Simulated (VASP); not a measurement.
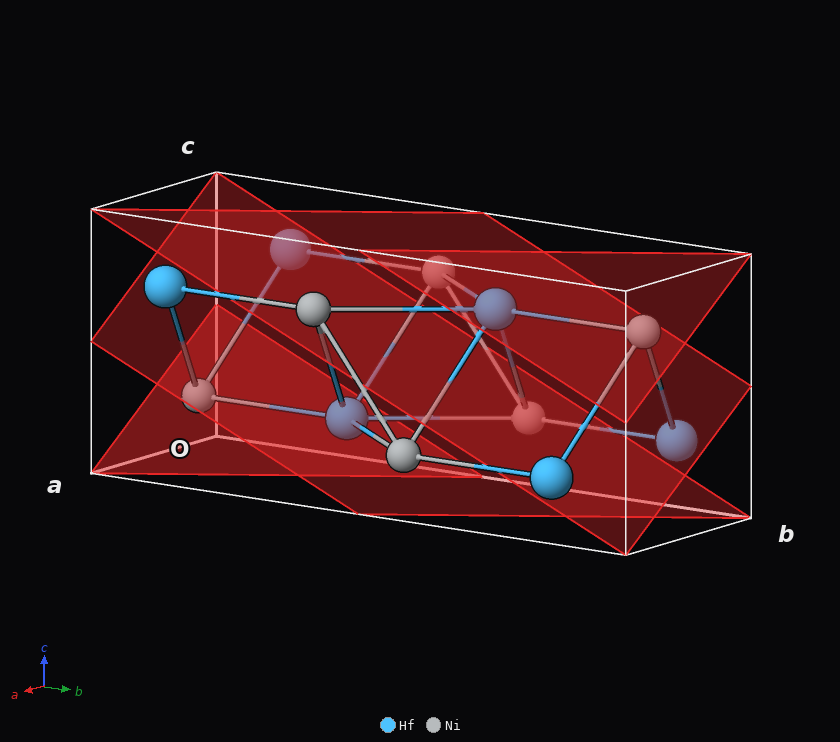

Crystal: HfNi, a cell listed in the Materials Project, as set up for an electronic-structure calculation. Every member of one family of equally spaced planes, hx + ky + lz = a whole number, that cuts the unit cell is shaded (one member passes through the origin O, touching the cell only at an edge or corner). All values are computed from the atomic coordinates in the standard setting (tolerance 0.002 Å).

a = 3.202 Å, b = 9.834 Å, c = 4.035 Å, α = 90.00°, β = 90.00°, γ = 90.00°.

**Which (hkl) family is drawn?**

(1 2 2); the opposite sign names the same planes. The member next to the origin meets the axes a at 1, b at 1/2, c at 1/2.

**What is the spacing?**

d = 1.612 Å.

**Which atoms of the cell lie in these planes (within 0.03 Å)?**

No atom.

The PBE single point behind this (4 atoms in its input) took 8.1 min (wall time) on one MPI rank of AMD EPYC 9R45 (Zen 5). Launch command: `mpirun -np 1 vasp_std > vasp.out`. The host was shared with other jobs, which can slow a run.
